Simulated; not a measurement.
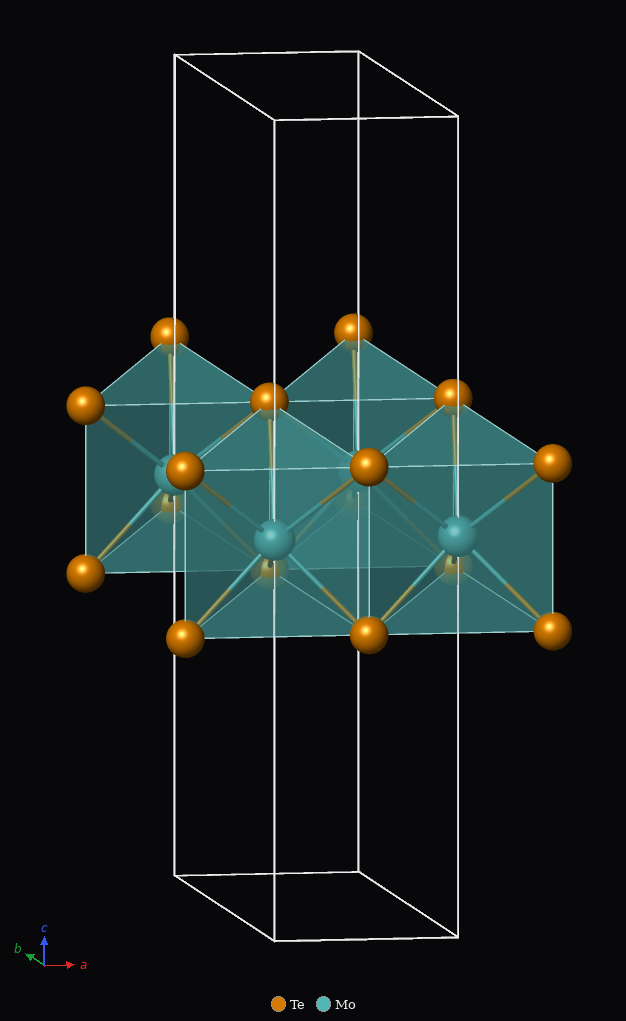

Drawn in the polyhedral manner and seen from a general direction. The edges of the simulation cell are marked. A few atoms beyond the faces are included.

The material is Te$_{2}$Mo. Content of the cell: 2 Te, 1 Mo (Z = 1). The polyhedra are MoTe6 trigonal prisms; they share edges. Each Te has three Mo in a trigonal pyramidal arrangement. Mo is linked to six Te in a distorted trigonal prismatic arrangement. The bonds build Te2Mo layers parallel to (001).

Origin of the cell: a structure listed in the Materials Project. The cell was then strained or its atoms displaced on purpose. It went into a calculation with the program.

At this level of theory the cell isn't at rest (force components up to 4.1 eV/Å), so its distances can differ from those at equilibrium, the more so the softer the solid.

The LDA single point behind this (3 atoms in its input) took 17 s (wall time) on one thread of AMD EPYC 7R43 (Zen 3), with a peak memory of 0.5 GiB. The host was shared, and the program was a development build.
